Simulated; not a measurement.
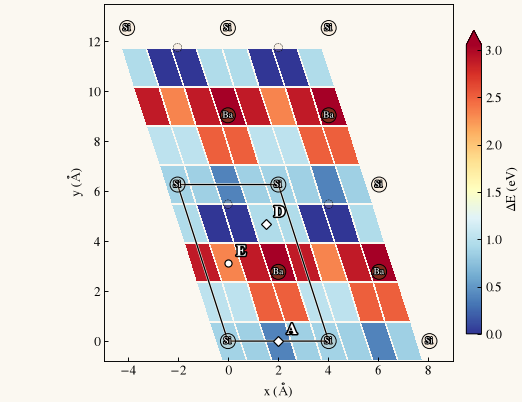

Si on a BaSi₂(101) slab cut from the P-3m1 phase (9 atoms of substrate and one adsorbate in a 1 × 1 cell). One Si atom a 1 × 1 cell is placed over a mesh of places on the rigid (1 0 1) surface, and only its height is relaxed. Places are given modulo a cell vector. The map is drawn in real space over the plane of the surface. The scan uses a 4 × 4 grid. All energies are given in eV relative to the lowest grid point. The relaxed height changes by up to 1.3 Å between neighbouring points. With one adsorbate in each 1 × 1 cell, its nearest image is 4.0 Å away, so neighbouring adsorbates interact. All numbers below come from DFT PBEsol, scalar-relativistic, plane waves, PAW.

Drawn: one coloured cell a grid point, labelled circles for the atoms of the top layer and small ones for the second layer, the outline of one cell of the 2 × 2 shown, one colour for all values above the top of the scale, lettered points.

Q: Is D the lowest point of the computed grid?

A: No. D lies 0.95 eV above the lowest grid point, which is at (1/4, 3/4) of the cell vectors [nearest 1 Si at 2.40 Å].

Q: Rank the lettered points by energy, lowest first.

A: A (0.39 eV), D (0.95 eV), E (2.34 eV).
